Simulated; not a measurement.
Single-point calculation of C

C (P6₃/mmc, 4 atoms in the cell), computed with DFT, PBE, plane waves, PAW, spin-polarised.

The structure derives from an entry of the Crystallography Open Database. Some settings of this run were made unusual or wrong on purpose.

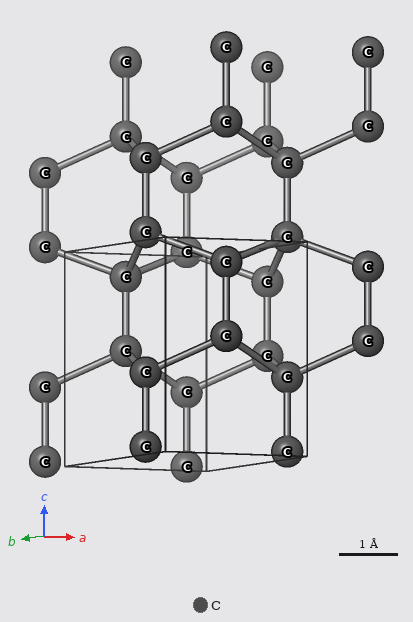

Fig. 1: The structure as given in the input (ball-and-stick view of the cell of the calculation, repeated 2 × 2 × 2, seen at an oblique angle). Near neighbours in the crystal (not all of them lie inside the picture): C has 4 C at 1.31 to 1.58 Å.

## What the run reported

- outcome: converged
- space group (tolerance 0.01 Å): P6₃/mmc (194)
- electrons treated: 16
- free energy: −1000.9751 eV
- Fermi energy: 16.451 eV
- gap on the k-point mesh: 0.44 eV
- net moment of the cell: 0.00 μB
- integrated absolute moment: 0.00 μB
- pressure: 67.48 GPa
- largest force (length of the vector): 8.885 eV/Å
- hardware: 1 thread of an Arm (aarch64) CPU, shared host
- wall time: 5.8 s
- peak memory: 0.27 GiB

## Remarks

This input holds a deliberate fault: a spin that needn't suit the system (`magnetization`). It hardly changed the energy here: the run converged to that of the sound run within 1 meV per atom. The program warns: starting moments were lost or changed.

## Input
```yaml
crystal:
  lattice:
    - [2.5422756342, 0.0, 0.0]
    - [-1.2711378171, 2.2016752827, 0.0]
    - [0.0, 0.0, 3.7808748]
  atoms:
    - { symbol: C, position: [0.3333333333, 0.6666666667, 0.0770680571] }
    - { symbol: C, position: [0.6666666667, 0.3333333333, 0.5770680571] }
    - { symbol: C, position: [0.3333333333, 0.6666666667, 0.4229319429] }
    - { symbol: C, position: [0.6666666667, 0.3333333333, 0.9229319429] }
basis:
  ecutwfc: 420
kpoints:
  mp_grid: { grid: [12, 12, 6] }
hamiltonian:
  xc: pbe
scf:
  occupations: { method: gaussian, width: 0.02 }
  max_iter: 80
output:
  forces: true
  eigenvalues: true
  stress: true
magnetization:
  spin_polarized: true
  initial_magnetization: 7
```

Command:
```bash
dft run input.yaml --threads 1 --pin off --max-ram 1331MiB --backend cpu --events-out ev --progress --plain --runs-dir out
```

## The program's output
```
Engine: dft, aarch64-unknown-linux-gnu
Pseudopotentials: kind: paw
Pseudopotential: C, paw, valence charge 4, recommended cutoff 420 eV (normal), C.paw
Functional definition: PBE
  parameter kappa = 0.804
  parameter beta = 0.06672455060314922
  exchange = pbe_x(kappa = kappa, mu = beta*pi^2/3)
  correlation = pbe_c(beta = beta)
Crystal: 4 atoms, lattice volume = 21.163 Å³
Basis set: ecut = 420 eV, 439 PW (Γ), exchange–correlation on 36×36×54 points (8 copies of the dense FFT grid, shifted against one another)
Bands: 16, of which v1, the nominal top of the filled ones, is band 8 counted from 1 (7 counted from 0)
Symmetry: 24 space group operations
Space group: P63/mmc (ITA 194), of the structure as read, at distance tolerance 2.8e-5 Å
Magnetic group: BNS 194.263 (UNI 1493), of the structure as read, at distance tolerance 2.8e-5 Å
k-points: 76 of 864
Non-local potential: C, projectors of the file, l = 0: 2, l = 1: 2, l = 2: 1
PAW form: soft (Blöchl's): semilocal exchange-correlation on the pseudo side does not see the compensation charge
PAW one-centre angular grid: C, 110 points (default); XC on 64 Gauss nodes
Initial density: superposition of atomic densities (chi_scale 0.1, normalization cell)
Starting moments: Σ|m| = 7 μB on 4 of 4 sites
Initial wavefunctions: pseudopotential atomic-orbital guess
Functional: x = pbe(κ = 0.804, μ = 0.2195149727645171), c = pbe(β = 0.06672455060314922)
SCF iter   1: F=—  HF=-965.726104 eV  |F-HF|=—  |Δ(HF+E_count)|=         —  Δρ=1.01e-1 (↑1.01e-1 ↓6.01e-2)  dr2=2.65e0  dr2_m=5.27e-1  M=7.000 μB ∫|m|=7.000 μB  β_m=1.00  ethr=3.10e-3  ⟨swp⟩=5.9  Hψ=12270  notcnv=0
preconditioner: auto → none  [insulator: Δε(μ)=0.035 eV  Ē_g=19.914 eV  σ=0.020 eV  W_gap=0.54  n_scr=2 (ndim 8)  ℏωp=32.2 eV  f_vac=0.000  D(μ)=2.55/eV (n_scr^D=34)  ε∞_Penn≈3.6]
SCF iter   2: F=—  HF=-996.375190 eV  |F-HF|=—  |Δ(HF+E_count)|=         —  Δρ=2.23e-1 (↑1.84e-1 ↓2.23e-1)  dr2=2.27e0  dr2_m=7.25e0  M=0.070 μB ∫|m|=0.228 μB  β_m=0.30  ethr=3.10e-3  ⟨swp⟩=2.3  Hψ=5690  notcnv=0  defer=244
Mixer restart at iter 2: flushing history
SCF iter   3: F=—  HF=-998.582627 eV  |F-HF|=—  |Δ(HF+E_count)|=    2.21e0  Δρ=1.55e-1 (↑1.32e-1 ↓1.55e-1)  dr2=8.95e-1  dr2_m=3.66e0  M=0.032 μB ∫|m|=0.148 μB  β_m=0.30  ethr=3.10e-3  ⟨swp⟩=2.6  Hψ=4333  notcnv=0  defer=245
SCF iter   4: F=—  HF=-999.678130 eV  |F-HF|=—  |Δ(HF+E_count)|=    1.10e0  Δρ=9.78e-2 (↑9.78e-2 ↓9.53e-2)  dr2=1.12e-2  dr2_m=1.80e0  M=0.019 μB ∫|m|=0.106 μB  β_m=0.30  ethr=3.10e-3  ⟨swp⟩=2.4  Hψ=4790  notcnv=0  defer=270
SCF iter   5: F=—  HF=-1000.332148 eV  |F-HF|=—  |Δ(HF+E_count)|=   6.54e-1  Δρ=6.85e-2 (↑6.85e-2 ↓6.77e-2)  dr2=2.17e-3  dr2_m=8.99e-1  M=0.005 μB ∫|m|=0.077 μB  β_m=0.30  ethr=7.00e-5  ⟨swp⟩=2.6  Hψ=5075  notcnv=0  defer=390
SCF iter   6: F=—  HF=-1000.656937 eV  |F-HF|=—  |Δ(HF+E_count)|=   3.25e-1  Δρ=4.78e-2 (↑4.78e-2 ↓4.78e-2)  dr2=2.25e-5  dr2_m=4.44e-1  M=0.005 μB ∫|m|=0.057 μB  β_m=0.30  ethr=1.36e-5  ⟨swp⟩=2.3  Hψ=4150  notcnv=0  defer=394
SCF iter   7: F=—  HF=-1000.816846 eV  |F-HF|=—  |Δ(HF+E_count)|=   1.60e-1  Δρ=3.37e-2 (↑3.37e-2 ↓3.37e-2)  dr2=9.53e-6  dr2_m=2.21e-1  M=0.005 μB ∫|m|=0.043 μB  β_m=0.30  ethr=1.40e-7  ⟨swp⟩=3.0  Hψ=5359  notcnv=0  defer=397
Mixer restart at iter 7: flushing history
spin-set hold released at iteration 7 (site moments contracting): the magnetisation degrees of freedom join the quasi-Newton model from the next iteration; the mixer history was flushed
SCF iter   8: F=—  HF=-1000.896067 eV  |F-HF|=—  |Δ(HF+E_count)|=   7.92e-2  Δρ=2.40e-2 (↑2.38e-2 ↓2.40e-2)  dr2=1.31e-5  dr2_m=1.11e-1  M=0.000 μB ∫|m|=0.031 μB  β_m=0.65  ethr=5.95e-8  ⟨swp⟩=3.0  Hψ=5295  notcnv=0  defer=405
SCF iter   9: F=—  HF=-1000.974979 eV  |F-HF|=—  |Δ(HF+E_count)|=   7.89e-2  Δρ=5.82e-4 (↑5.82e-4 ↓5.19e-4)  dr2=1.58e-5  dr2_m=5.41e-5  M=0.000 μB ∫|m|=0.002 μB  β_m=0.73  ethr=5.95e-8  ⟨swp⟩=3.7  Hψ=5836  notcnv=0  defer=407
SCF iter  10: F=—  HF=-1000.975053 eV  |F-HF|=—  |Δ(HF+E_count)|=   7.39e-5  Δρ=1.72e-4 (↑1.65e-4 ↓1.72e-4)  dr2=9.50e-8  dr2_m=5.45e-6  M=0.000 μB ∫|m|=0.001 μB  β_m=0.87  ethr=5.95e-8  ⟨swp⟩=2.0  Hψ=3311  notcnv=0  defer=408
SCF iter  11: F=—  HF=-1000.975063 eV  |F-HF|=—  |Δ(HF+E_count)|=   1.01e-5  Δρ=3.15e-5 (↑3.15e-5 ↓1.80e-5)  dr2=6.52e-8  dr2_m=1.07e-7  M=0.000 μB ∫|m|=0.000 μB  β_m=0.86  ethr=5.94e-10  ⟨swp⟩=9.8  Hψ=13072  notcnv=0
SCF iter  12: F=—  HF=-1000.975063 eV  |F-HF|=—  |Δ(HF+E_count)|=   1.71e-7  Δρ=2.56e-6 (↑2.56e-6 ↓1.82e-6)  dr2=1.48e-10  dr2_m=9.07e-10  M=0.000 μB ∫|m|=0.000 μB  β_m=0.93  ethr=4.07e-10  ⟨swp⟩=4.8  Hψ=9130  notcnv=0
SCF iter  13: F=—  HF=-1000.975063 eV  |F-HF|=—  |Δ(HF+E_count)|=   1.57e-9  Δρ=4.31e-7 (↑2.88e-7 ↓4.31e-7)  dr2=2.89e-11  dr2_m=1.67e-11  M=0.000 μB ∫|m|=0.000 μB  β_m=0.91  ethr=1.00e-12  ⟨swp⟩=3.0  Hψ=5017  notcnv=0
SCF iter  14: F=-1000.975063 eV  HF=-1000.975063 eV  |F-HF|=1.14e-13  |Δ(HF+E_count)|=  1.47e-11  Δρ=4.16e-8 (↑4.16e-8 ↓3.37e-8)  dr2=4.66e-14  dr2_m=2.55e-13  M=0.000 μB ∫|m|=0.000 μB  ethr=1.00e-12  ⟨swp⟩=2.0  Hψ=4197  notcnv=0
SCF 1 converged in 14 iterations: F = -1000.975063 eV  dr2 = 4.66e-14
  greatest PAW one-centre occupation: 0.673 electrons in one spin orbital (limit 2), on the C atom at site 3 (counted from 0), in its partial waves of l = 0
```

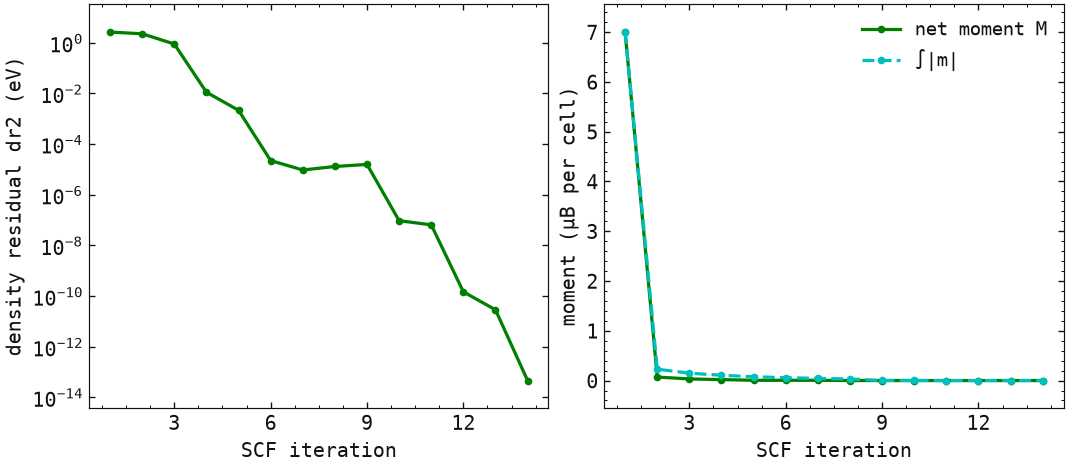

Fig. 2: Convergence of the self-consistent field: density residual dr2 and magnetic moment against the SCF iteration. The residual falls almost steadily, with no more than small rises. The net moment goes from 7.0 to 0.0 μB per cell, and ∫|m| falls to zero.

```
WARN: the starting moments were not kept: the SCF closed with an absolute magnetisation of 3.9e-7 μB, where they sum to 7 μB in size (4 sites). That is at most 0.1 of that sum. Measured as dr2_m measures the in/out step, that magnetisation stands 3.1e-14 eV from none, at or under the dr2_threshold of 1.0e-7 eV: it is no larger than a step whose dr2_m would equal this threshold. The system may hold no moment; this SCF shows only that its start led to no more than that. To try another start: raise the starting moments (crystal.atoms[].spin, magnetization.per_species, magnetization.initial_magnetization, or on a non-collinear deck that types none of these the spinor_matrix: blocks that start its atoms; where the total moment is fixed, keep their sum and leave initial_magnetization as it is; typed ones take the place of any that the run laid by itself, positive ones on a crystal's lanthanoids without a Hubbard term where scf.initial_density.shell_occupations: [] is typed) or, if the notice of its spin-set hold's release reads "site moments contracting" or "site moments show no strong build", lengthen the hold (scf.mixing.spin_hold: { on: { confirm: 4 } }). Each may lead to a state that holds a moment. A second SCF, from the converged charge density, with the starting moments and any scf.initial_density.shell_occupations laid on it anew, would have followed, and was not run: the deck does not ask for one (magnetization.retry_lost_moments is false, the default). To let it run, set magnetization.retry_lost_moments: true and run the deck again, where that key's refused combinations let it; where memory then withholds it, that run's warning says so.
SCF converged after 14 iterations
Magnetization: 0.0000 μB (8.0000 up, 8.0000 down)
Absolute magnetization: 0.0000 μB (∫|ρ↑−ρ↓|, with the PAW one-centre terms)
Spin contamination: 0.0000 ħ² per cell (⟨S²⟩ above its minimum at these occupations)
Per-site moments (μB) at R_I (Å): [(-2.496161469251566e-9, 0.5394130706461604), (-2.4961614767177984e-9, 0.5394130706461604), (-2.496161478524191e-9, 0.5394130706461604), (-2.4961614803706213e-9, 0.5394130706461604)]
Free energy (F): -1000.975063 eV
Harris-Foulkes:  -1000.975063 eV  (|F-HF|=1.14e-13)
Internal energy: -1000.975063 eV  (E = F + TS)
E sigma→0 (E₀):  -1000.975063 eV
Fermi energy:    16.451000 eV
--- Per-component energies (eV) ---
  E_band       = 81.107826
  E_kinetic    = 383.362188
  E_local      = -253.090132  (includes V_loc(G=0)·N_el)
  E_nonlocal   = 110.847263
  E_hartree    = 57.292864
  E_xc         = -198.198391
  E_vxc        = -246.228137  (∫ρ·V_xc dr)
  E_paw        = -398.303972  (= ΣΔE_a)
  E_vpaw       = -28.369127  (= ΣTr[D̂ρ^β])
  E_aug_tail   = 0.000039  (compensation charges beyond the density's cutoff)
  E_ewald      = -702.884922
  E_smearing   = -0.000000  (= −TS)
  E_closure    = -0.000000  (closes the sum)
  Σ components = -1000.975063   (vs F -1000.975063, Δ=0.00e0)
--- Forces (eV/Å), atoms counted from 1 ---
  atom   1  C      0.00000000    -0.00000000    -8.88472809
  atom   2  C      0.00000000     0.00000000    -8.88472809
  atom   3  C     -0.00000000    -0.00000000     8.88472809
  atom   4  C     -0.00000000     0.00000000     8.88472809
  max |Σ_I F_I| component: 1.78e-15 eV/Å
--- Stress (GPa, compression-positive) ---
      -16.915952       0.000000      -0.000000
       -0.000000     -16.915952      -0.000000
       -0.000000      -0.000000     236.285556
  P = ⅓ Tr σ = 67.4846 GPa (674.846 kbar)
--- Band table (eV; the first three rows and the last of 152) ---
  k-point 0 ↑: bands = ["-8.0046", "-0.6433", "0.1400", "10.4294", "10.4294", "12.1846", "16.2315", "16.2315", "17.6549", "17.6549", "21.2836", "24.5735", "25.4632", "25.4632", "31.4271", "31.9528"]
  k-point 1 ↑: bands = ["-7.7809", "-2.5695", "2.3549", "10.6462", "10.6462", "11.6466", "15.1440", "15.1440", "18.7204", "18.7204", "21.3760", "24.0848", "24.8665", "24.8665", "31.4316", "32.1243"]
  k-point 2 ↑: bands = ["-7.1126", "-4.4828", "5.0820", "10.0943", "11.2854", "11.2854", "13.6428", "13.6428", "20.2532", "20.2532", "21.6710", "23.0910", "23.4762", "23.4762", "31.5744", "32.7744"]
  k-point 75 ↓: bands = ["-0.4224", "-0.4224", "1.9214", "1.9214", "5.1223", "5.1223", "10.4207", "10.4207", "24.4311", "24.4311", "24.9356", "24.9356", "27.4841", "27.4841", "30.2152", "30.2152"]
```
